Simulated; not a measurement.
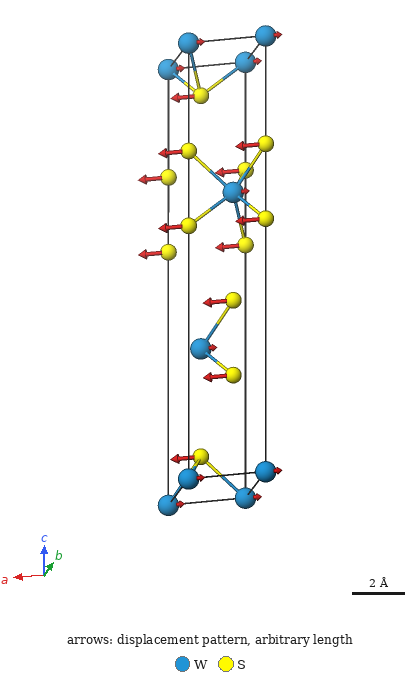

One vibrational mode of a crystal of WS2 at the zone centre. The red arrows are the displacements of the atoms (eigenvector over the root of the mass), of arbitrary overall length and sign. Style: ball-and-stick. Shown: the conventional cell (3 times the calculation's cell), from a free direction. Lengths and directions refer to the drawn axes.

These are results of an electronic-structure code, DFT LDA, scalar-relativistic, plane waves, PAW, not measurements. (plane-wave cutoff 420 eV; k-point mesh 12 × 12 × 12; occupations fixed; no spin polarisation)

Frequencies are those without the non-analytic (LO–TO) term.

What mode is this, and where does it lie in the spectrum?

This is the E mode (doubly degenerate; one member of the set is drawn) at 10.7 THz, optical level 2 of 4, counted from below, infrared- and Raman-active by symmetry. The S sublattice moves against the W sublattice, along a; the kinetic energy is shared as S 74 %, W 26 %. Its infrared intensity is 0.46 (D/Å)²/amu for the set.

The LDA phonon run behind this needed 13 min of wall time on one thread of Arm Neoverse V2, with a peak memory of 1.7 GiB. The command was `dft run input.yaml --threads 1 --pin off --max-ram 3072MiB --backend cpu --events-out ev --progress --plain --runs-dir out`. The host was shared, and the program was a development build.
